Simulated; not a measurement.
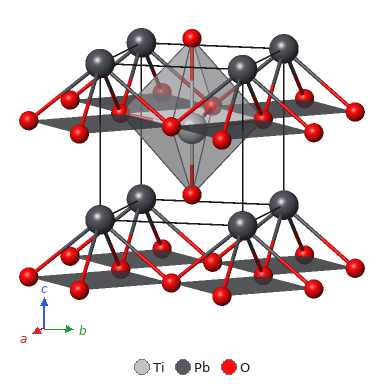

System: TiPbO₃, space group P4mm (No. 99). The picture shows the conventional cell.

The given structure:
```cif
data_structure
_symmetry_space_group_name_H-M 'P 1'
_symmetry_Int_Tables_number 1
_cell_length_a 3.8992
_cell_length_b 3.8992
_cell_length_c 4.1499
_cell_angle_alpha 90.000
_cell_angle_beta 90.000
_cell_angle_gamma 90.000
_cell_volume 63.09
loop_
_atom_site_label
_atom_site_type_symbol
_atom_site_fract_x
_atom_site_fract_y
_atom_site_fract_z
_atom_site_occupancy
Ti1 Ti 0.50000 0.50000 0.53820 1
Pb1 Pb 0.00000 0.00000 0.00000 1
O1 O 0.50000 0.50000 0.11300 1
O2 O 0.50000 0.00000 0.61500 1
O3 O 0.00000 0.50000 0.61500 1
```

Input of one of the runs behind the figure:
```
crystal:
  lattice:
    - [3.8992, 0.0, 0.0]
    - [0.0, 3.8992, 0.0]
    - [0.0, 0.0, 4.1499]
  atoms:
    - { symbol: Ti, position: [0.5, 0.5, 0.5382] }
    - { symbol: Pb, position: [0.0, 0.0, 0.0] }
    - { symbol: O, position: [0.5, 0.5, 0.113] }
    - { symbol: O, position: [0.5, 0.0, 0.615] }
    - { symbol: O, position: [0.0, 0.5, 0.615] }
kpoints:
  mp_grid: { grid: [9, 9, 8] }
  band_path:
    path:
      - [0.0, 0.0, 0.0]
      - [0.0, 0.5, 0.0]
      - [0.5, 0.5, 0.0]
      - [0.0, 0.0, 0.0]
      - [0.0, 0.0, 0.5]
      - [0.0, 0.5, 0.5]
      - [0.5, 0.5, 0.5]
      - [0.0, 0.0, 0.5]
      - [0.0, 0.5, 0.0]
    npoints: 8
scf:
  occupations: { method: fermi_dirac, width: 0.03 }
hamiltonian:
  xc: pbe
  pseudopotentials: { kind: all_electron, datasets: crystal }
output:
  forces: true
  stress: true
  eigenvalues: true
  efg: { contact_densities: true }
```

Command:
```bash
dft run input.yaml --threads 2 --pin off --max-ram 8192MiB --backend cpu --events-out ev --progress --plain --runs-dir out
```

Method: periodic Kohn-Sham DFT of a crystal at fixed atoms, scaled to the stated factor times the given cell; pressure positive in compression. Level: PBE, no spin-orbit coupling.

method all-electron PAW; relativity scalar; k mesh 9×9×8; occupations Fermi–Dirac; smearing width 0.03 eV; nucleus Gaussian.

V(given) is 12.62 Å³/atom.

Predict the pressure and largest field gradient Vzz against V/V(given). The V/V(given) takes the values 0.96, 0.99, 1.00, 1.02, 1.06.

The pressure falls from 13.4 GPa at V/V(given) 0.96 to −4.2 GPa at 1.06, and changes sign near 1.03. The largest field gradient Vzz rises from −4.809 1e21 V/m² at V/V(given) 0.96 to −3.682 1e21 V/m² at 1.06. The volume at zero pressure from a fit of the pressures is 13 Å³/atom. The bulk modulus from that fit is 160 GPa.

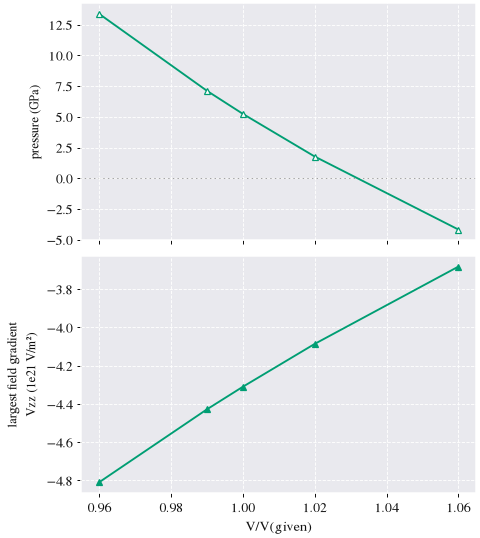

Limits of the calculation: field gradient without spin-orbit coupling on heavy atoms; no spin-orbit coupling on heavy atoms; the atomic fractions, and in a volume scan the shape, are frozen while scaling, which makes layered, chain and framework solids too stiff.

Time and hardware: 5 timed runs behind this (inputs of 5 atoms) took 36 to 82 s of wall time each (median 39 s), on 2 threads of Arm Neoverse V1 or Intel Xeon Platinum 8488C (Sapphire Rapids). The hosts were shared with other jobs. The program was a development build.
